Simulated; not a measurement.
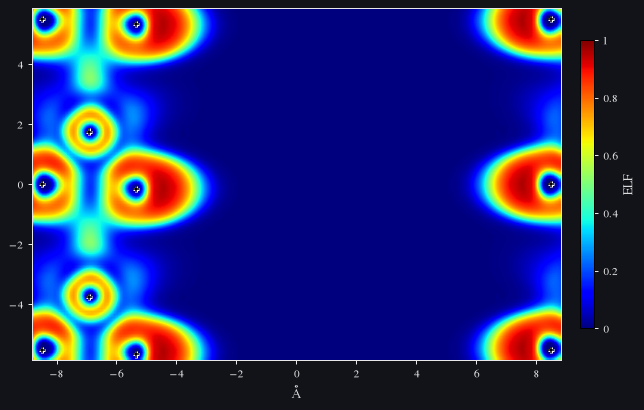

The ELF on a plane through atoms (crosses mark nuclei in the plane).

Computed with DFT PBEsol, scalar-relativistic, plane waves, PAW.

Candidates:
A. Ti, a = 5.52 Å, b = 5.63 Å, c = 5.75 Å, α = 114.55°, β = 117.24°, γ = 90.77°. Space group P1; changed on purpose from its base cell (all atoms moved at random (sigma 0.06 A a component), cell strained at random (sigma 0.05)); not relaxed (largest force 0.4 eV/Å); computed pressure about −5 GPa in this cell; computed without spin polarisation.
B. C, a = 3.55 Å, b = 3.55 Å, c = 3.55 Å, α = 90.00°, β = 90.00°, γ = 90.00°. Space group Fd-3m.
C. WS2, a = 3.18 Å, b = 3.18 Å, c = 16.95 Å, α = 90.00°, β = 90.00°, γ = 120.00°. Space group P1; a cell that goes back to a database of computed crystals (as listed there, or changed since), not necessarily the ambient phase; not relaxed (largest force 1.2 eV/Å).

Which system is this?

Candidate C: WS2 on the (110) plane of the conventional cell, which holds W and S. W–S (2.35 Å): the ELF peaks at about 0.85 in the valence shell of S, 0.8 Å from its nucleus, and is about 0.50 at the midpoint. W–S (2.47 Å): the ELF peaks at about 0.85 in the valence shell of S, 0.8 Å from its nucleus, and is about 0.50 at the midpoint.

Wall time of the runs: PBEsol cell relaxation (2 atoms), 2 s on one thread; PBEsol single point (2 runs, 3 to 8 atoms), 12 s to 2 min each on 2 threads. They ran on Intel Xeon 6975P-C (Granite Rapids). Each time covers all that its run computed. The hosts were shared, so the times are rough. The program was a development build.
